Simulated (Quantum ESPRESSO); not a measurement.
System: Ni (space group P6_3/mmc).

Method: plane-wave DFT, collinear spins; energies at scaled volumes of the given cell, shape and fractions fixed, counted from the fit's minimum, third-order Birch-Murnaghan fit (Quantum ESPRESSO 7.5). All runs: collinear spin.

- k mesh: 12×12×7
- occupations: Fermi–Dirac
- smearing width: 0.05 eV
- wave cutoff: 612.3 eV
- density cutoff: 4898 eV

Settings that differ: PBEsol: potentials GBRV-1.5-PBEsol; LDA: potentials GBRV-1.5-LDA.

Describe the result: the pressure against volume, with one curve for each functional. The cases: PBEsol; LDA.

The fitted equilibrium volumes, smallest first, are LDA 10.083, PBEsol 10.435 Å³/atom. The fitted bulk moduli, smallest first, are PBEsol 226.5, LDA 250.2 GPa. For PBEsol, the pressure falls from 12.14 GPa at volume 9.93 Å³/atom to −13.83 GPa at 11.20 Å³/atom, and changes sign near 10.42 Å³/atom. For LDA, the pressure falls from 3.40 GPa at volume 9.93 Å³/atom to −20.79 GPa at 11.20 Å³/atom, and changes sign near 10.07 Å³/atom.

PBEsol:
```
volume (Å³/atom)  pressure (GPa)
            9.93           12.14
           10.15            6.49
           10.36            1.38
           10.57           -3.14
           10.78           -7.16
           10.99          -10.72
           11.20          -13.83
```

LDA:
```
volume (Å³/atom)  pressure (GPa)
            9.93            3.40
           10.15           -1.87
           10.36           -6.66
           10.57          -10.87
           10.78          -14.59
           10.99          -17.88
           11.20          -20.79
```

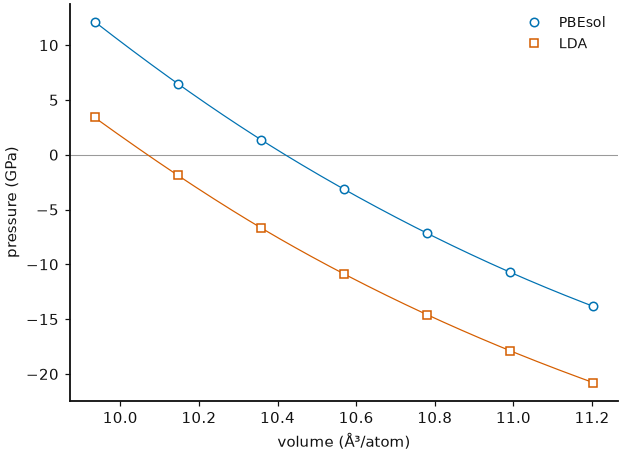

Note: the atomic fractions, and in a volume scan the shape, are frozen while scaling, which makes layered, chain and framework solids too stiff.

Wall times with 2 atoms in the input: PBEsol single point (7 runs), 25 to 42 s each; LDA single point (7 runs), 24 to 41 s each; PBEsol equation of state, 3.5 min; LDA equation of state, 3.5 min. They ran on 2 MPI ranks of Intel Xeon Platinum 8259CL (Skylake/Cascade Lake). Launch command: `OMP_NUM_THREADS=1 mpirun -n 2 pw.x -nk 2 -in pw.in > pw.out`. This isn't a like-for-like benchmark. The hosts were shared with other jobs, which can slow a run.
